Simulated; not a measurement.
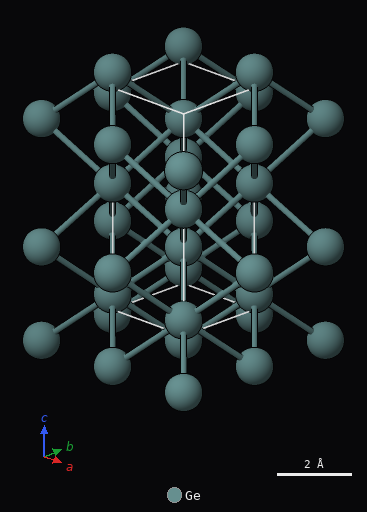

Starting structure of a crystal of Ge (set up in P6_3mc). Style: ball-and-stick. Shown: the cell of the calculation, from a free direction.

The calculation used an electronic-structure code, DFT r2SCAN, scalar-relativistic, plane waves, PAW.

Input file:
```yaml
crystal:
  lattice:
    - [3.8584646022, 0.0, 0.0]
    - [-1.9292323011, 3.3415283651, 0.0]
    - [0.0, 0.0, 6.1693682344]
  atoms:
    - { symbol: Ge, position: [0.0, 0.0, 1.0702256824] }
    - { symbol: Ge, position: [0.0, 0.0, 0.5702256824] }
    - { symbol: Ge, position: [0.3333333333, 0.6666666667, 0.8220743176] }
    - { symbol: Ge, position: [0.6666666667, 0.3333333333, 0.3220743176] }
basis:
  ecutwfc: 500
kpoints:
  mp_grid: { grid: [12, 12, 8] }
hamiltonian:
  xc: r2scan
scf:
  occupations: { method: gaussian, width: 0.1 }
output:
  forces: true
  stress: true
  eigenvalues: true
relax:
  adjacent_minimum: "off"
  f_tol: 0.005
  max_steps: 80
  cell: { stress_tol: 0.05 }
```

Run as
```bash
dft run input.yaml --threads 2 --pin off --max-ram 5120MiB --backend cpu --events-out ev --progress --plain --runs-dir out
```

Predict the outcome.

Answer. The atoms keep their places relative to the cell (all moves are under 0.005 Å). Cell: a = b 3.858 → 3.839 Å (−0.5 %), c 6.169 → 6.213 Å (+0.7 %). Volume −0.3 %. Some distances before and after: Ge1–Ge4 2.716 → 2.709 Å. Within 0.06 Å the space group is P6_3/mmc at the start and P6_3/mmc at the end; at a tighter tolerance it can be lower. Over 2 accepted moves (3 points after the start) the energy falls by 0.3 meV per atom. The largest force component goes from 0.0093 to 0.0045 eV/Å. The pressure goes from −0.07 to 0.03 GPa. At 1 point the geometry stayed and the basis and grid were re-selected for the new cell (energy shift of less than 0.05 meV per atom at most each time).

A run of the r2SCAN cell relaxation behind this (4 atoms in its input) took 25 s of wall time on 2 threads of AMD EPYC 9R45 (Zen 5), with a peak memory of 0.71 GiB. The host was shared, so the time is rough. The program was a development build.
